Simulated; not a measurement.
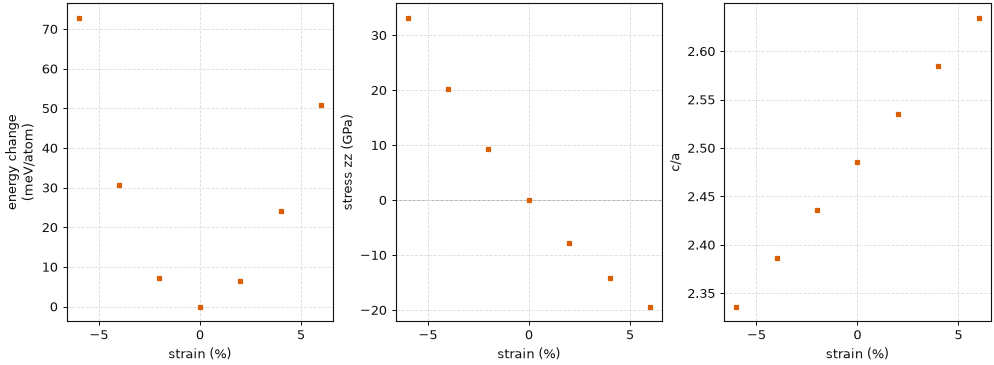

Caption: Energy change, stress zz and c/a against strain for TaNi₂, space group I4/mmm (No. 139).

The energy rises on both sides of the starting structure, which is therefore the lowest of these points. The energy change is 72.82 meV/atom at strain −6 % and 50.94 meV/atom at 6 %; the lowest computed point is at strain 0 % (0.00 meV/atom). The stress zz falls from 33.15 GPa at strain −6 % to −19.37 GPa at 6 %, and changes sign near 0 %. The c/a rises from 2.3362 at strain −6 % to 2.6344 at 6 %. The solid is metallic at every point.

Calculation: energy, stress and cell of a relaxed crystal along a series of strains, atoms and what the cell freedom names relaxed within the symmetry; stress is positive in compression; plane waves with PAW datasets, Γ-centred k mesh; energies extrapolated to zero smearing. Level: PBEsol, no spin polarisation.

wave cutoff 420 eV; k mesh 12×12×6; occupations Gaussian; smearing width 0.1 eV; strain kind stretch along c with a and b held; cell freedom cell held, only c stretched.

Cell as given: a = 3.136 Å, b = 3.136 Å, c = 7.793 Å, α = 90.00°, β = 90.00°, γ = 90.00°; 6 atoms.

Caveats: no spin polarisation, a magnetic state may lie lower.

Wall times with 6 atoms in the input: PBEsol single point, 29 s; PBEsol relaxation (6 runs), 57 to 98 s each. They ran on one thread (processor not recorded). Each time covers all that its run computed. The program was a development build.
